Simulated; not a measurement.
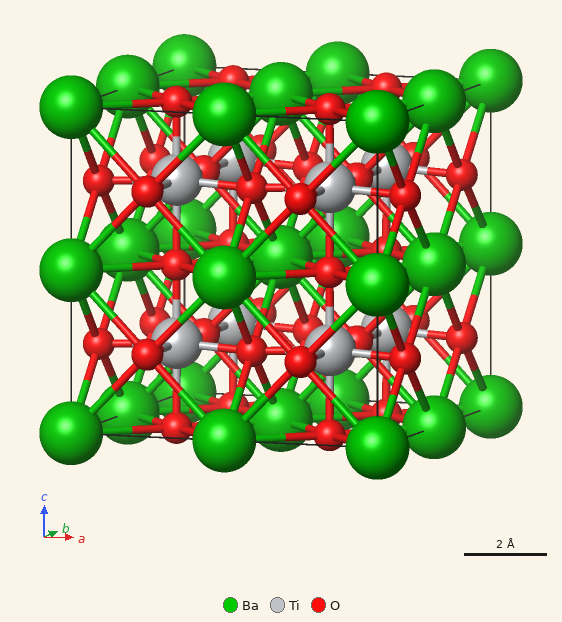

The input geometry (ball-and-stick view of the cell of the calculation, seen at an oblique angle). An atom can appear more than once, as a periodic image.

BaTiO₃: single-point calculation (part 1 of 2)

The run: single-point calculation of BaTiO₃ (Amm2, 40 atoms in the cell). Method and program: DFT PBE, scalar-relativistic, plane waves, PAW, no spin polarisation.

The structure derives from an entry of the Crystallography Open Database.

## The program's output
```
Engine: dft, x86_64-unknown-linux-gnu
Pseudopotentials: kind: paw
Pseudopotential: Ba, paw, valence charge 10, recommended cutoff 420 eV (normal), Ba.paw
Pseudopotential: Ti, paw, valence charge 12, recommended cutoff 420 eV (normal), Ti.paw
Pseudopotential: O, paw, valence charge 6, recommended cutoff 420 eV (normal), O.paw
Functional definition: PBE
  parameter kappa = 0.804
  parameter beta = 0.06672455060314922
  exchange = pbe_x(kappa = kappa, mu = beta*pi^2/3)
  correlation = pbe_c(beta = beta)
Crystal: 40 atoms, lattice volume = 514.697 Å³
Basis set: ecut = 420 eV, 10019 PW (Γ), exchange–correlation on 108×108×108 points (8 copies of the dense FFT grid, shifted against one another)
Bands: 200, of which v1, the nominal top of the filled ones, is band 160 counted from 1 (159 counted from 0)
Symmetry: 32 space group operations
Space group: Amm2 (ITA 38), of the structure as read, at distance tolerance 8.0e-5 Å
k-points: 6 of 8
Non-local potential: Ba, projectors of the file, l = 0: 3, l = 1: 2, l = 2: 2, l = 3: 2
Non-local potential: Ti, projectors of the file, l = 0: 3, l = 1: 2, l = 2: 3, l = 3: 1
Non-local potential: O, projectors of the file, l = 0: 2, l = 1: 2, l = 2: 1
PAW form: soft (Blöchl's): semilocal exchange-correlation on the pseudo side does not see the compensation charge
PAW one-centre angular grid: Ba, 194 points (default); XC on 64 Gauss nodes
PAW one-centre angular grid: Ti, 590 points (default); XC on 64 Gauss nodes
PAW one-centre angular grid: O, 110 points (default); XC on 64 Gauss nodes
Initial density: superposition of atomic densities (neutral atoms: chi_scale 0, normalization atom), corrected by the library's trained network
Initial wavefunctions: pseudopotential atomic-orbital guess
Functional: x = pbe(κ = 0.804, μ = 0.2195149727645171), c = pbe(β = 0.06672455060314922)
SCF iter   1: F=—  HF=-81276.465823 eV  |F-HF|=—  |Δ(HF+E_count)|=         —  Δρ=1.29e-3  dr2=4.63e-3  ethr=1.77e-3  ⟨swp⟩=6.0  Hψ=4927  notcnv=0  defer=4
preconditioner: auto → Resta (q_TF=auto, 2.521 Å⁻¹)  ε∞=5.9  [insulator: Δε(μ)=1.895 eV  Ē_g=11.821 eV  σ=0.050 eV  W_gap=1.00  n_scr=146 (ndim 8)  ℏωp=26.2 eV  f_vac=0.000  D(μ)=0.00/eV (n_scr^D=0)  ε∞_Penn≈5.9]
SCF iter   2: F=—  HF=-81276.464351 eV  |F-HF|=—  |Δ(HF+E_count)|=   1.47e-3  Δρ=6.46e-4  dr2=8.21e-4  ethr=1.45e-6  ⟨swp⟩=2.0  Hψ=2346  notcnv=0  defer=28
SCF iter   3: F=—  HF=-81276.465704 eV  |F-HF|=—  |Δ(HF+E_count)|=   1.35e-3  Δρ=1.08e-4  dr2=8.93e-5  ethr=2.57e-7  ⟨swp⟩=2.2  Hψ=1665  notcnv=0  defer=1
automatic band count: iteration 3 solves 186 bands in place of 200: the levels show a gap, and the empty bands left out lie too high to hold charge; the band table lists the bands solved (type scf.n_extra_bands for more)
SCF iter   4: F=—  HF=-81276.462023 eV  |F-HF|=—  |Δ(HF+E_count)|=   3.68e-3  Δρ=5.97e-5  dr2=2.59e-5  ethr=2.79e-8  ⟨swp⟩=2.0  Hψ=1956  notcnv=0  defer=1
SCF iter   5: F=—  HF=-81276.462022 eV  |F-HF|=—  |Δ(HF+E_count)|=   1.07e-6  Δρ=2.15e-5  dr2=3.45e-6  ethr=8.10e-9  ⟨swp⟩=2.0  Hψ=1362  notcnv=0  defer=1
SCF iter   6: F=-81276.462021 eV  HF=-81276.462021 eV  |F-HF|=3.81e-8  |Δ(HF+E_count)|=   7.05e-7  Δρ=6.70e-6  dr2=8.40e-8  ethr=3.13e-11  ⟨swp⟩=7.5  Hψ=5598  notcnv=0
SCF 1 converged in 6 iterations: F = -81276.462021 eV  dr2 = 8.40e-8
  greatest PAW one-centre occupation: 0.999 electrons in one spin orbital (limit 2), on the Ti atom at site 15 (counted from 0), in its partial waves of l = 0
```

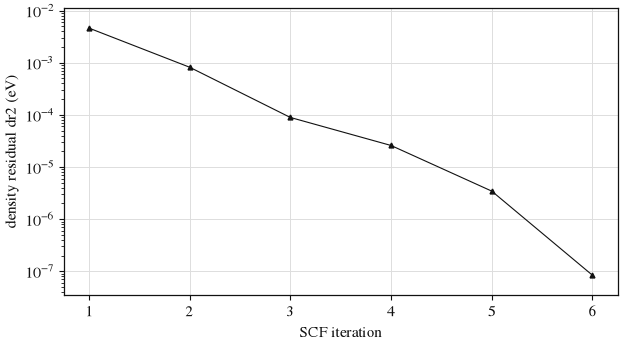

Convergence of the self-consistent field: density residual dr2 against the SCF iteration. The residual falls at every step.

```
SCF converged after 6 iterations
Free energy (F): -81276.462021 eV
Harris-Foulkes:  -81276.462021 eV  (|F-HF|=3.81e-8)
Internal energy: -81276.462021 eV  (E = F + TS)
E sigma→0 (E₀):  -81276.462021 eV
Fermi energy:    11.209549 eV
--- Per-component energies (eV) ---
  E_band       = -1134.441087
  E_kinetic    = 7760.919232
  E_local      = -16827.913248  (includes V_loc(G=0)·N_el)
  E_nonlocal   = 1628.310339
  E_hartree    = 6572.617733
  E_xc         = -3932.135389
  E_vxc        = -4369.634410  (∫ρ·V_xc dr)
  E_paw        = -53956.264561  (= ΣΔE_a)
  E_vpaw       = -2471.408887  (= ΣTr[D̂ρ^β])
  E_aug_tail   = 0.059295  (compensation charges beyond the density's cutoff)
  E_ewald      = -22522.055423
  E_smearing   = -0.000000  (= −TS)
  E_closure    = 0.000000  (closes the sum)
  Σ components = -81276.462021   (vs F -81276.462021, Δ=0.00e0)
--- Forces (eV/Å), atoms counted from 1 ---
  atom   1  Ba     0.00000000    -0.00000000     0.15875080
  atom   2  Ba     0.00000000    -0.00000000     0.15875080
  atom   3  Ba     0.00000000    -0.00000000     0.15875080
  atom   4  Ba     0.00000000    -0.00000000     0.15875080
  atom   5  Ba     0.00000000    -0.00000000     0.15875080
  atom   6  Ba     0.00000000    -0.00000000     0.15875080
  atom   7  Ba     0.00000000    -0.00000000     0.15875080
  atom   8  Ba     0.00000000     0.00000000     0.15875080
  atom   9  Ti    -0.00000000     0.00000000     0.26240554
  atom  10  Ti    -0.00000000     0.00000000     0.26240554
  atom  11  Ti    -0.00000000     0.00000000     0.26240554
  atom  12  Ti    -0.00000000     0.00000000     0.26240554
  atom  13  Ti    -0.00000000    -0.00000000     0.26240554
  atom  14  Ti    -0.00000000     0.00000000     0.26240554
  atom  15  Ti    -0.00000000     0.00000000     0.26240554
  atom  16  Ti    -0.00000000     0.00000000     0.26240554
  atom  17  O     -0.00000000    -0.00000000     0.17141654
  atom  18  O     -0.00000000     0.00000000     0.17141654
  atom  19  O     -0.00000000     0.00000000     0.17141654
  atom  20  O     -0.00000000     0.00000000     0.17141654
  atom  21  O     -0.00000000    -0.00000000     0.17141654
  atom  22  O     -0.00000000     0.00000000     0.17141654
  atom  23  O     -0.00000000     0.00000000     0.17141654
  atom  24  O     -0.00000000     0.00000000     0.17141654
  atom  25  O     -0.00000000     0.00442768    -0.29629335
  atom  26  O     -0.00000000     0.00442768    -0.29629335
  atom  27  O     -0.00000000     0.00442768    -0.29629335
  atom  28  O     -0.00000000     0.00442768    -0.29629335
  atom  29  O     -0.00000000     0.00442768    -0.29629335
  atom  30  O     -0.00000000     0.00442768    -0.29629335
  atom  31  O     -0.00000000     0.00442768    -0.29629335
  atom  32  O     -0.00000000     0.00442768    -0.29629335
  atom  33  O     -0.00000000    -0.00442768    -0.29629335
  atom  34  O     -0.00000000    -0.00442768    -0.29629335
  atom  35  O     -0.00000000    -0.00442768    -0.29629335
  atom  36  O     -0.00000000    -0.00442768    -0.29629335
  atom  37  O     -0.00000000    -0.00442768    -0.29629335
  atom  38  O     -0.00000000    -0.00442768    -0.29629335
  atom  39  O     -0.00000000    -0.00442768    -0.29629335
  atom  40  O     -0.00000000    -0.00442768    -0.29629335
  max |Σ_I F_I| component: 1.11e-4 eV/Å
--- Band table (eV; the first three rows and the last of 6) ---
  k-point 0: bands = ["-46.2324", "-46.2316", "-46.2316", "-46.2315", "-46.2308", "-46.2307", "-46.2307", "-46.2299", "-22.5177", "-22.5177", "-22.5155", "-22.5142", "-22.5142", "-22.5133", "-22.5129", "-22.5106", "-22.5065", "-22.5032", "-22.5032", "-22.5007", "-22.4695", "-22.4673", "-22.4670", "-22.4662", "-22.4662", "-22.4648", "-22.4641", "-22.4641", "-22.4527", "-22.4507", "-22.4507", "-22.4488", "-14.3933", "-14.2756", "-14.2756", "-14.2690", "-14.2003", "-14.1949", "-14.1949", "-14.1304",
      "-6.8015", "-6.8015", "-6.7957", "-6.5745", "-6.2329", "-6.2264", "-6.2264", "-5.9121", "-5.9001", "-5.8781", "-5.8722", "-5.8722", "-5.8563", "-5.8551", "-5.8539", "-5.8539", "-5.8287", "-5.8287", "-5.6900", "-5.6816", "-5.6666", "-5.6185", "-5.6185", "-5.6035", "-0.3218", "-0.2858", "-0.2785", "0.3523", "0.3523", "0.3706", "0.3706", "0.3909", "0.3970", "0.4053", "0.4109", "0.4278", "0.5704", "0.5704", "0.5831", "0.5905",
      "0.5945", "0.5945", "0.7883", "0.7883", "0.8006", "0.8111", "0.8282", "0.8282", "5.8462", "6.0223", "6.0223", "6.0440", "6.2830", "6.2853", "6.2853", "6.3115", "6.3275", "6.3275", "6.4815", "6.4951", "6.4951", "6.4952", "6.5156", "7.5393", "7.5411", "7.5411", "7.5440", "7.5440", "7.5508", "7.5621", "7.5912", "7.5912", "7.6392", "7.6421", "7.6421", "7.9055", "7.9214", "7.9314", "8.0000", "8.0002",
      "8.0033", "8.2029", "8.2029", "8.2538", "8.3248", "8.3876", "8.3876", "8.4398", "8.4398", "8.4712", "8.5560", "8.5754", "8.5754", "8.6134", "8.6134", "8.6271", "9.0414", "9.0976", "9.1497", "9.3830", "9.4039", "9.4039", "9.4150", "9.4150", "9.4219", "9.4751", "9.4779", "9.4779", "9.5237", "9.5547", "9.5547", "9.9421", "10.0450", "10.0896", "10.1615", "10.2102", "10.2102", "10.2113", "10.2471", "10.2577",
      "12.1614", "12.2232", "12.3325", "12.3800", "12.3807", "12.3807", "13.8011", "13.8278", "13.8278", "13.8419", "13.8549", "13.8549", "13.8564", "13.8564", "13.8710", "13.8710", "13.8826", "13.9013", "14.2552", "14.2573", "14.2573", "14.3073", "14.3282", "14.3557", "14.3557", "14.3705"]
  k-point 1: bands = ["-46.2320", "-46.2320", "-46.2312", "-46.2312", "-46.2311", "-46.2311", "-46.2303", "-46.2303", "-22.5161", "-22.5161", "-22.5130", "-22.5130", "-22.5048", "-22.5048", "-22.5019", "-22.5019", "-22.4931", "-22.4931", "-22.4904", "-22.4904", "-22.4902", "-22.4902", "-22.4879", "-22.4879", "-22.4672", "-22.4672", "-22.4650", "-22.4650", "-22.4517", "-22.4517", "-22.4498", "-22.4498", "-14.3353", "-14.3353", "-14.2384", "-14.2384", "-14.2323", "-14.2323", "-14.1629", "-14.1629",
      "-6.6481", "-6.6481", "-6.5464", "-6.5464", "-6.5412", "-6.5412", "-5.9669", "-5.9669", "-5.8923", "-5.8923", "-5.8452", "-5.8452", "-5.8423", "-5.8423", "-5.8121", "-5.8121", "-5.7717", "-5.7717", "-5.7502", "-5.7502", "-5.7322", "-5.7322", "-5.7151", "-5.7151", "0.0044", "0.0044", "0.0293", "0.0293", "0.2017", "0.2017", "0.4647", "0.4647", "0.4700", "0.4700", "0.4868", "0.4868", "0.5090", "0.5090", "0.5694", "0.5694",
      "0.6003", "0.6003", "0.6205", "0.6205", "0.6861", "0.6861", "0.6943", "0.6943", "6.0114", "6.0114", "6.2265", "6.2265", "6.2452", "6.2452", "6.5018", "6.5018", "6.8974", "6.8974", "6.9032", "6.9032", "7.1170", "7.1170", "7.1290", "7.1290", "7.1424", "7.1424", "7.1538", "7.1538", "7.3321", "7.3321", "7.5555", "7.5555", "7.5659", "7.5659", "7.8193", "7.8193", "7.8194", "7.8194", "7.8273", "7.8273",
      "7.8344", "7.8344", "8.0227", "8.0227", "8.0289", "8.0289", "8.5269", "8.5269", "8.6593", "8.6593", "8.8383", "8.8383", "8.8964", "8.8964", "8.9070", "8.9070", "8.9081", "8.9081", "8.9892", "8.9892", "9.0557", "9.0557", "9.1770", "9.1770", "9.2087", "9.2087", "9.6866", "9.6866", "9.7232", "9.7232", "9.7475", "9.7475", "9.7570", "9.7570", "9.7803", "9.7803", "9.7865", "9.7865", "10.2313", "10.2313",
      "12.3171", "12.3171", "13.0787", "13.0787", "13.1315", "13.1315", "13.1324", "13.1324", "13.1717", "13.1717", "13.8493", "13.8493", "13.8649", "13.8649", "13.9559", "13.9559", "13.9785", "13.9785", "14.1483", "14.1483", "14.1496", "14.1496", "14.3589", "14.3589", "14.3674", "14.3674"]
```

Run time: the run behind this (40 atoms in its input) took 5.7 s on 4 threads of Intel Xeon 6975P-C (Granite Rapids), with a peak memory of 2.5 GiB. Launch command: `dft run input.yaml --threads 4 --pin off --max-ram 10240MiB --backend cpu --events-out ev --progress --plain --runs-dir out`. The host was shared with other jobs. The program was a development build.
